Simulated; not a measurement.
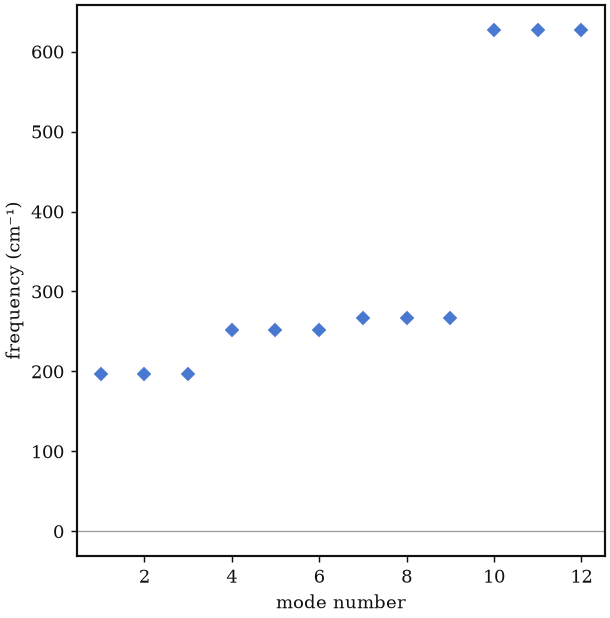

The figure shows the zone-centre optical phonon frequencies (the three acoustic modes are left out).

Computed with an electronic-structure code: harmonic phonon frequencies at the zone centre with atoms at rest in the given cell, without the long-range term of polar modes, the three translations left out, imaginary frequencies are negative; plane waves with PAW datasets, Γ-centred k mesh. Level: PBE, no spin polarisation.

Question: For which of these solids was it computed?
A. Ti₃AlN, Pm-3m (No. 221), 14.1 Å³/atom
B. YOF, R-3m (No. 166), 13.4 Å³/atom
C. AlGaAs₂, R3m (No. 160), 23.6 Å³/atom

Answer: A, Ti₃AlN: modes from 197.1 to 627.1 cm⁻¹. The others give: YOF, modes from 130.2 to 470.4 cm⁻¹; AlGaAs₂, modes from 66.3 to 347.9 cm⁻¹.

For AlGaAs₂, limits of the calculation: a crossing between the sampled k points may be missed; response not fully shown to be converged on the k mesh.

For Ti₃AlN, limits of the calculation: metal sensitive to the k mesh.

Time and hardware: 3 timed runs behind this (PBE phonon) took 56 s to 26 min of wall time each, on 2 threads of AMD EPYC 9R45 (Zen 5) or Intel Xeon 6975P-C (Granite Rapids). The hosts were shared, so the times are rough. The program was a development build.
